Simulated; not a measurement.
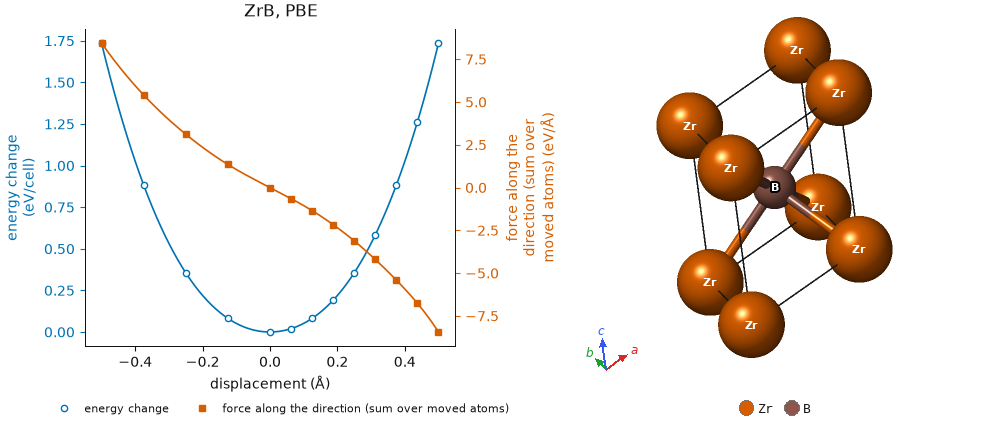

The plot gives the computed energy change and force along the direction (sum over moved atoms) against displacement for ZrB, space group Fm-3m (No. 225). The cell is drawn beside the plot.

Structure:
```xyz
2
Lattice="0.0000 2.3250 2.3250 2.3250 0.0000 2.3250 2.3250 2.3250 0.0000" Properties=species:S:1:pos:R:3 pbc="T T T"
Zr    0.0000    0.0000    0.0000
B     2.3250    2.3250    2.3250
```

Method: all atoms of one element of a crystal moved along a line, all else fixed, by plane-wave density functional theory with PAW datasets, free energies less that of the undisturbed cell; scalar-relativistic. Level: PBE, no spin polarisation.

wave cutoff 420 eV; k mesh 18×18×18; occupations Gaussian; smearing width 0.15 eV; k shift (0, 0, 0) (mesh steps); start as given; moved element B; direction (0, 0, −1) (Cartesian unit vector).

The points at displacement −0.375, −0.125, 0.25 and 0.5 follow from computed ones by symmetry.

### Is the starting structure at a minimum along this coordinate?

Yes: the energy rises on both sides of the starting structure, which is therefore a minimum along this path.

### Read off the course of the force along the direction (sum over moved atoms).

It falls from 8.4 eV/Å at displacement −0.5000 Å to −8.4 eV/Å at 0.5000 Å, and changes sign near 0.00 Å.

Limits of the calculation: reference crystal is not relaxed.

Timing: 8 of the runs behind this (PBE single point; inputs of 2 atoms) took 4.6 to 15 s of wall time each (median 15 s), on one thread of Arm Neoverse V1. Launch command: `dft run input.yaml --threads 1 --pin off --max-ram 2560MiB --backend cpu --events-out ev --progress --plain --runs-dir out`. The hosts were shared, so the times are rough. The program was a development build.
